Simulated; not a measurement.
**H: one change and its effect**

System: H (Cmcm, 4 atoms in the cell).
Method of the first run: DFT LDA, scalar-relativistic, plane waves, PAW, no spin polarisation.

The structure derives from a Materials Project entry. Text and figures count atoms from 1; the logs count them from 0 in places.

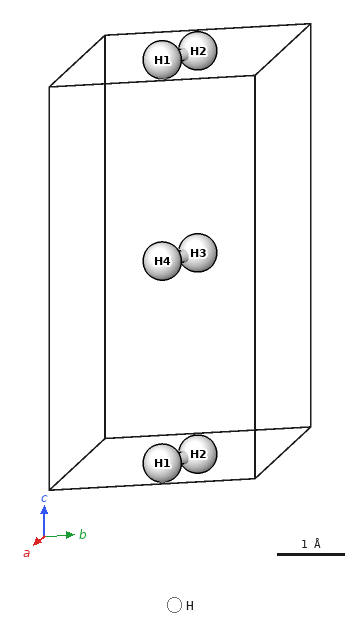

**Figure 1.** The structure (ball-and-stick view of the cell of the calculation, seen slightly off an axis; atoms are numbered from 1 in the order of the input).

### Input file, the first run
```yaml
crystal:
  lattice:
    - [1.64853186, -2.73168823, 0.0]
    - [1.64853186, 2.73168823, 0.0]
    - [0.0, 0.0, 6.31376862]
  atoms:
    - { symbol: H, position: [0.5678085, 0.4321915, 0.99951495] }
    - { symbol: H, position: [0.4321915, 0.5678085, 0.00048505] }
    - { symbol: H, position: [0.4321915, 0.5678085, 0.49951495] }
    - { symbol: H, position: [0.5678085, 0.4321915, 0.50048505] }
basis:
  ecutwfc: 420
kpoints:
  mp_grid: { grid: [10, 10, 4] }
hamiltonian:
  xc: lda
scf:
  occupations: { method: gaussian, width: 0.05 }
output:
  forces: true
  stress: true
  eigenvalues: true
```

Command:
```bash
dft run input.yaml --threads 1 --pin off --max-ram 1228MiB --backend cpu --events-out ev --progress --plain --runs-dir out
```

Hardware: 1 thread of an Arm (aarch64) CPU, shared host.

### Output, shortened to warnings, some set-up lines, iterations and results (the first run)
```
Basis set: ecut = 420 eV, 1113 PW (Γ)
Symmetry: 8 space group operations
k-points: 93 of 400
Initial density: superposition of atomic densities (neutral atoms: chi_scale 0, normalization atom), corrected by the library's trained network
[...]
SCF iter   1: F=—  HF=-62.014660 eV  |F-HF|=—  |Δ(HF+E_count)|=         —  Δρ=7.59e-3  dr2=2.53e-2  ethr=1.77e-3  ⟨swp⟩=3.4  Hψ=4383  notcnv=0
SCF iter   2: F=—  HF=-62.006291 eV  |F-HF|=—  |Δ(HF+E_count)|=   8.37e-3  Δρ=2.58e-3  dr2=2.97e-3  ethr=6.32e-4  ⟨swp⟩=1.2  Hψ=1318  notcnv=0
SCF iter   3: F=—  HF=-62.005373 eV  |F-HF|=—  |Δ(HF+E_count)|=   9.19e-4  Δρ=1.91e-4  dr2=8.15e-6  ethr=7.43e-5  ⟨swp⟩=2.0  Hψ=744  notcnv=0
SCF iter   4: F=—  HF=-62.005378 eV  |F-HF|=—  |Δ(HF+E_count)|=   5.56e-6  Δρ=3.62e-5  dr2=5.07e-7  ethr=2.04e-7  ⟨swp⟩=2.0  Hψ=735  notcnv=0
SCF iter   5: F=-62.005378 eV  HF=-62.005378 eV  |F-HF|=9.09e-10  |Δ(HF+E_count)|=   1.84e-7  Δρ=3.23e-6  dr2=2.93e-9  ethr=1.27e-8  ⟨swp⟩=2.0  Hψ=735  notcnv=0
SCF iter   6: F=-62.005378 eV  HF=-62.005378 eV  |F-HF|=4.83e-13  |Δ(HF+E_count)|=  4.89e-10  Δρ=7.29e-8  dr2=1.68e-12  ethr=7.32e-11  ⟨swp⟩=1.0  Hψ=1581  notcnv=0
SCF 1 converged in 6 iterations: F = -62.005378 eV  dr2 = 1.68e-12
SCF converged after 6 iterations
Free energy (F): -62.005378 eV
Harris-Foulkes:  -62.005378 eV  (|F-HF|=4.83e-13)
Internal energy: -62.005378 eV  (E = F + TS)
E sigma→0 (E₀):  -62.005378 eV
Fermi energy:    -4.381536 eV
--- Per-component energies (eV) ---
  E_band       = -36.291015
  E_kinetic    = 52.327226
  E_local      = -94.363142  (includes V_loc(G=0)·N_el)
  E_nonlocal   = 6.550530
  E_hartree    = 22.767807
  E_xc         = -33.459664
  E_vxc        = -43.690654  (∫ρ·V_xc dr)
  E_paw        = -2.069473  (= ΣΔE_a)
  E_vpaw       = -2.645686  (= ΣTr[D̂ρ^β])
  E_aug_tail   = -0.004897  (compensation charges beyond the density's cutoff)
  E_ewald      = -13.753766
  E_smearing   = -0.000000  (= −TS)
  E_closure    = -0.000000  (closes the sum)
  Σ components = -62.005378   (vs F -62.005378, Δ=0.00e0)
--- Forces (eV/Å), atoms counted from 1 ---
  atom   1  H      0.00000000    -0.97019866    -0.00821849
  atom   2  H      0.00000000     0.97019866     0.00821849
  atom   3  H      0.00000000     0.97019866    -0.00821849
  atom   4  H      0.00000000    -0.97019866     0.00821849
  max |Σ_I F_I| component: 8.67e-19 eV/Å
--- Stress (GPa, compression-positive) ---
       -0.441591       0.000000       0.000000
        0.000000       3.414714       0.000000
        0.000000       0.000000      -0.275068
  P = ⅓ Tr σ = 0.8994 GPa (8.994 kbar)
```

The input of the second run differs as follows (lines with − go, lines with + come):
```diff
-  mp_grid: { grid: [10, 10, 4] }
+  mp_grid: { grid: [8, 8, 4] }
```

What does this change do to the results?

The free energy of the second run is 0.01 meV per atom higher, which measures how much it depends on this numerical setting. The number of SCF iterations is the same. The irreducible k-points go from 93 to 63.

### Output, shortened to warnings, some set-up lines, iterations and results (the second run)
```
Basis set: ecut = 420 eV, 1113 PW (Γ)
Symmetry: 8 space group operations
k-points: 63 of 256
Initial density: superposition of atomic densities (neutral atoms: chi_scale 0, normalization atom), corrected by the library's trained network
[...]
SCF iter   1: F=—  HF=-62.014619 eV  |F-HF|=—  |Δ(HF+E_count)|=         —  Δρ=7.59e-3  dr2=2.53e-2  ethr=1.77e-3  ⟨swp⟩=3.3  Hψ=2971  notcnv=0
SCF iter   2: F=—  HF=-62.006250 eV  |F-HF|=—  |Δ(HF+E_count)|=   8.37e-3  Δρ=2.58e-3  dr2=2.97e-3  ethr=6.32e-4  ⟨swp⟩=1.2  Hψ=893  notcnv=0
SCF iter   3: F=—  HF=-62.005332 eV  |F-HF|=—  |Δ(HF+E_count)|=   9.18e-4  Δρ=1.91e-4  dr2=8.17e-6  ethr=7.43e-5  ⟨swp⟩=2.0  Hψ=504  notcnv=0
SCF iter   4: F=—  HF=-62.005337 eV  |F-HF|=—  |Δ(HF+E_count)|=   5.55e-6  Δρ=3.65e-5  dr2=5.15e-7  ethr=2.04e-7  ⟨swp⟩=2.0  Hψ=497  notcnv=0
SCF iter   5: F=-62.005337 eV  HF=-62.005337 eV  |F-HF|=9.56e-10  |Δ(HF+E_count)|=   1.86e-7  Δρ=3.28e-6  dr2=3.03e-9  ethr=1.29e-8  ⟨swp⟩=1.9  Hψ=496  notcnv=0
SCF iter   6: F=-62.005337 eV  HF=-62.005337 eV  |F-HF|=7.03e-13  |Δ(HF+E_count)|=  5.56e-10  Δρ=6.94e-8  dr2=1.47e-12  ethr=7.58e-11  ⟨swp⟩=1.0  Hψ=1071  notcnv=0
SCF 1 converged in 6 iterations: F = -62.005337 eV  dr2 = 1.47e-12
SCF converged after 6 iterations
Free energy (F): -62.005337 eV
Harris-Foulkes:  -62.005337 eV  (|F-HF|=7.03e-13)
Internal energy: -62.005337 eV  (E = F + TS)
E sigma→0 (E₀):  -62.005337 eV
Fermi energy:    -4.384249 eV
--- Per-component energies (eV) ---
  E_band       = -36.291007
  E_kinetic    = 52.327245
  E_local      = -94.362847  (includes V_loc(G=0)·N_el)
  E_nonlocal   = 6.550267
  E_hartree    = 22.767763
  E_xc         = -33.459696
  E_vxc        = -43.690696  (∫ρ·V_xc dr)
  E_paw        = -2.069406  (= ΣΔE_a)
  E_vpaw       = -2.645600  (= ΣTr[D̂ρ^β])
  E_aug_tail   = -0.004897  (compensation charges beyond the density's cutoff)
  E_ewald      = -13.753766
  E_smearing   = -0.000000  (= −TS)
  E_closure    = -0.000000  (closes the sum)
  Σ components = -62.005337   (vs F -62.005337, Δ=0.00e0)
--- Forces (eV/Å), atoms counted from 1 ---
  atom   1  H      0.00000000    -0.97022716    -0.00822123
  atom   2  H     -0.00000000     0.97022716     0.00822123
  atom   3  H     -0.00000000     0.97022716    -0.00822123
  atom   4  H      0.00000000    -0.97022716     0.00822123
  max |Σ_I F_I| component: 1.73e-18 eV/Å
--- Stress (GPa, compression-positive) ---
       -0.442068       0.000000       0.000000
        0.000000       3.414338       0.000000
        0.000000       0.000000      -0.275496
  P = ⅓ Tr σ = 0.8989 GPa (8.989 kbar)
```

### The two runs side by side

| quantity | the first run | the second run |
| --- | --- | --- |
| outcome | converged | converged |
| free energy per atom (eV) | −15.5013 | −15.5013 |
| gap on the mesh (eV) | 7.80 | 7.80 |
| pressure (GPa) | 0.90 | 0.90 |
| largest force (eV/Å) | 0.970 | 0.970 |
| SCF iterations | 6 | 6 |
| irreducible k-points | 93 | 63 |
| plane waves at Γ | 1113 | 1113 |
| wall time (shared host) | 1.6 s | 1.4 s |
